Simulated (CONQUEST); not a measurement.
## Single-point calculation, with input and output: CdTe

The run: single-point calculation of CdTe (P6₃mc, 8 atoms in the cell). Method and program: Kohn-Sham DFT of a periodic cell, WC, PseudoDojo NC PBEsol, no spin polarisation (CONQUEST 1.3).

The structure derives from a Materials Project entry. Some settings of this run were made unusual or wrong on purpose. The geometry was changed: volume scaled by 1.04.

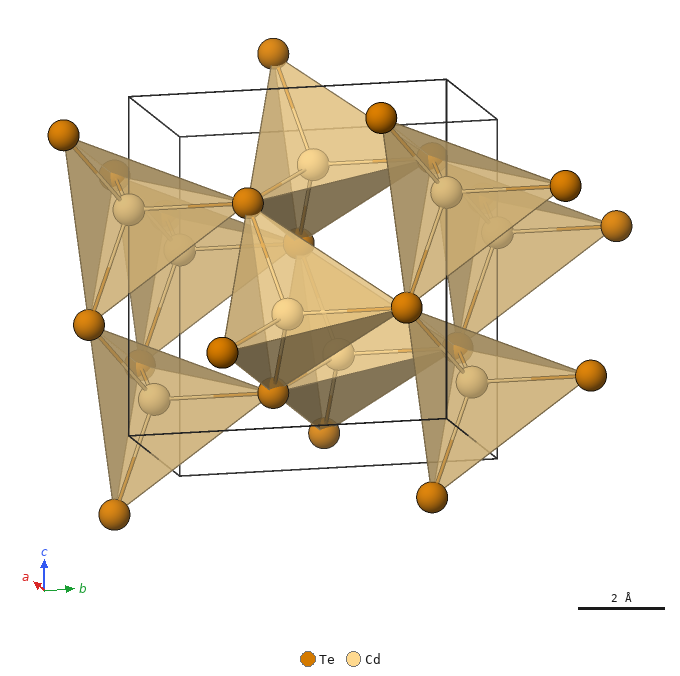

The input geometry (polyhedral view of the cell of the calculation, seen at an oblique angle; polyhedra are completed across the faces of the cell).

**The input**
```
IO.Title CdTe
IO.Coordinates coords.dat
IO.FractionalAtomicCoords F
IO.Iprint 2
IO.Iprint_init 1
General.NumberOfSpecies 2
General.PseudopotentialType hamann
General.DistanceUnits A
General.FunctionalType 104
General.DifferentFunctional T
AtomMove.TypeOfRun static
AtomMove.FullStress T
Grid.GridCutoff 80
DM.SolutionMethod diagon
Diag.MPMesh T
Diag.GammaCentred T
Diag.MPMeshX 1
Diag.MPMeshY 1
Diag.MPMeshZ 1
Diag.kT 0.00183747
minE.SCTolerance 1e-6
SC.MaxIters 80
IO.AtomChargeOutput T
%block ChemicalSpeciesLabel
1 127.600 Te
2 112.410 Cd
%endblock
```

Machine: 1 thread of AMD EPYC (Zen 5), 16 GiB of memory available, shared host.

Launch command:
```bash
Conquest
```

**Output**
```
Simulation cell dimensions:     4.6942 A  x     7.7025 A  x     8.1307 A

      Atomic coordinates (A )
         Atom         X         Y         Z  Species
            1    0.0000   12.7308    5.1216        1
            2    4.4354   12.7308   12.8039        1
            3    0.0000    5.4530   10.2431        1
            4    4.4354    5.4530    2.5608        1
            5    0.0000    7.2831    5.1216        2
            6    4.4354    7.2831   12.8039        2
            7    0.0000    0.0053   10.2431        2
            8    4.4354    0.0053    2.5608        2

         Monkhorst-Pack mesh:   1 x   1 x   1 gamma-centred
        This calculation includes non-local pseudopotentials,
         with a maximum core radius of      6.86982683

    Job title: CdTe
    Job to be run: static calculation

    Ground state search:
      Support functions represented with PAO basis
      1:1 PAO to SF mapping
      Non-spin-polarised electrons
      Solving for the K matrix using diagonalisation
      Using Fermi-Dirac smearing

    Integration grid size:     36 x   60 x   64

    Integration grid spacing:  0.130 A  x 0.128 A  x 0.127 A

    Number of species:  2
    --------------------------------------------------------
    |   #  mass (au)  Charge (e)  SF Rad (A )  NSF  Label  |
    --------------------------------------------------------
    |   1    127.600      16.000        3.781   14  Te     |
    |   2    112.410      20.000        3.781   13  Cd     |
    --------------------------------------------------------
          SCF tolerance:                 0.00000100
          SCF iterations:                80

    The functional used will be GGA WC

           radial cut-off to be used is taken to be max PAO cut-off radius for this species:    6.869827

           greatest ang. mom. for making density from PAOs:  2

           radial cut-off to be used is taken to be max PAO cut-off radius for this species:    6.684721

           greatest ang. mom. for making density from PAOs:  2
    Minimum blocs/proc is     2160. Maximum blocs/proc is     2160
    set_atom_dens: In set_atomic_density, electrons :     144.000000000000
 matrix_size & matrix_size_padH =          108         108

    Screened ion int: energy:    -893.659799029680 Ha

    new_SC_potl: Starting.  Tolerance:  0.10000E-05

    PulayMixSC: Starting Pulay mixing, A_up =  0.500 A_dn =  0.500
    PulayMixSC: Spin non-polarised calculation.
          Harris-Foulkes Energy            :     -1120.249199871092060 Ha
          (TS=0 as O(N) or entropic contribution is negligible)
          DFT Total Energy                 :     -1120.086651584036872 Ha
          Total number of electrons        :       143.999999999998721
    PulayMixSC: Pulay iteration     1 residual:              0.10293E-02
          Harris-Foulkes Energy            :     -1120.159775253041289 Ha
          GroundState Energy (E-(1/2)TS)   :     -1120.160186078137485 Ha
          Free Energy (E-TS)               :     -1120.160596903233682 Ha
          DFT Total Energy                 :     -1120.157247499093501 Ha
          Total number of electrons        :       144.000022310830616
    PulayMixSC: Pulay iteration     2 residual:              0.32569E-03
          Harris-Foulkes Energy            :     -1120.157529028495901 Ha
          GroundState Energy (E-(1/2)TS)   :     -1120.158178091066475 Ha
          Free Energy (E-TS)               :     -1120.158827153637048 Ha
          DFT Total Energy                 :     -1120.157364805314955 Ha
          Total number of electrons        :       144.000039210021043
    PulayMixSC: Pulay iteration     3 residual:              0.12308E-03
          Harris-Foulkes Energy            :     -1120.157383141692208 Ha
          GroundState Energy (E-(1/2)TS)   :     -1120.158048157516077 Ha
          Free Energy (E-TS)               :     -1120.158713173339720 Ha
          DFT Total Energy                 :     -1120.157378043902781 Ha
          Total number of electrons        :       144.000050454599489
    PulayMixSC: Pulay iteration     4 residual:              0.15401E-04
          Harris-Foulkes Energy            :     -1120.157345468658605 Ha
          GroundState Energy (E-(1/2)TS)   :     -1120.158027991740255 Ha
          Free Energy (E-TS)               :     -1120.158710514821905 Ha
          DFT Total Energy                 :     -1120.157344597185784 Ha
          Total number of electrons        :       144.000051785925137
    PulayMixSC: Pulay iteration     5 residual:              0.39868E-05
          Harris-Foulkes Energy            :     -1120.157360910887746 Ha
          GroundState Energy (E-(1/2)TS)   :     -1120.158035399678738 Ha
          Free Energy (E-TS)               :     -1120.158709888469502 Ha
          DFT Total Energy                 :     -1120.157360904623829 Ha
          Total number of electrons        :       144.000051326936756
    PulayMixSC: Pulay iteration     6 residual:              0.41419E-06
    PulayMixSC: Reached SCF tolerance of  0.41419E-06 after      6 iterations
      | Number of electrons      =       144.000051
      |* band energy as 2Tr[K.H] =      -180.219605080942387 Ha
      |  screened ion-ion energy =      -893.659799029680357 Ha
      |  Ha correction           =         3.937252022604533 Ha
      |  XC correction           =       -50.215251686687765 Ha
      | GS Energy as E-(1/2)TS   =     -1120.158035399678738 Ha
      | Free Energy as E-TS      =     -1120.158709888469502 Ha
      |* Harris-Foulkes energy   =     -1120.157360910887746 Ha
      |* DFT total energy        =     -1120.157360904623829 Ha
      |  estimated accuracy      =        -0.000000006263917 Ha

    force: Forces on atoms (Ha/A )
    force:  Atom   X              Y              Z
    force:     1  -0.0000000000  -0.0220058463   0.0373804644
    force:     2  -0.0000000000  -0.0220058463   0.0373804644
    force:     3  -0.0000000000  -0.0220058463  -0.0373804644
    force:     4  -0.0000000000  -0.0220058463  -0.0373804644
    force:     5  -0.0000000000   0.0257386602   0.0211199658
    force:     6  -0.0000000000   0.0257386602   0.0211199658
    force:     7  -0.0000000000   0.0257386602  -0.0211199658
    force:     8  -0.0000000000   0.0257386602  -0.0211199658

    force: Maximum force :        0.03738046(Ha/A ) on atom         3 in z direction
    force: Force Residual:        0.03866580 Ha/A
    force: Total stress:        -11.26371843     0.00000000     0.00000000 GPa
                             0.00000000     0.83418686    -0.00000000
                             0.00000000    -0.00000000    -3.75056256
    force: Average pressure:      4.72669804 GPa

    force: Finished force
    get_E_and_F: Change in energy during last step of electronic optimisation: -0.15442E-04

    BIBLIOGRAPHY: Please consider citing the following references in the conquest.bib file

    CONQUEST:         Bowler2002pt, Miyazaki2004, Nakata2020
    Basis:            Bowler2019
    DM:               Bowler:2006xr
    Pseudopotentials: Hamann2013, Bowler2019
    XC functional:    Wu2006

    Warnings written to file Conquest_warnings; please check
```

**What the run reported**

- outcome: converged
- space group (tolerance 0.01 Å): P6₃mc (186)
- electrons treated: 144
- free energy: −30481.0713 eV
- Fermi energy: −4.218 eV
- gap on the k-point mesh: 0.33 eV
- pressure: 4.73 GPa
- largest force (length of the vector): 1.180 eV/Å
- wall time: 9.4 s
- peak memory: 0.51 GiB

Some settings of this run were drawn to be unusual or wrong (Diag.MPMeshX set to 1; Diag.MPMeshY set to 1; Diag.MPMeshZ set to 1). It converged; results that depend on the unusual settings are not reference values. Further notes kept with the run: read_and_write: Functional in input file differs to pseudopotential but proceeding: 104 -116133. Points of doubt noted for this run: output prints bohr positions as angstrom; potential of other functional; small atomic basis.
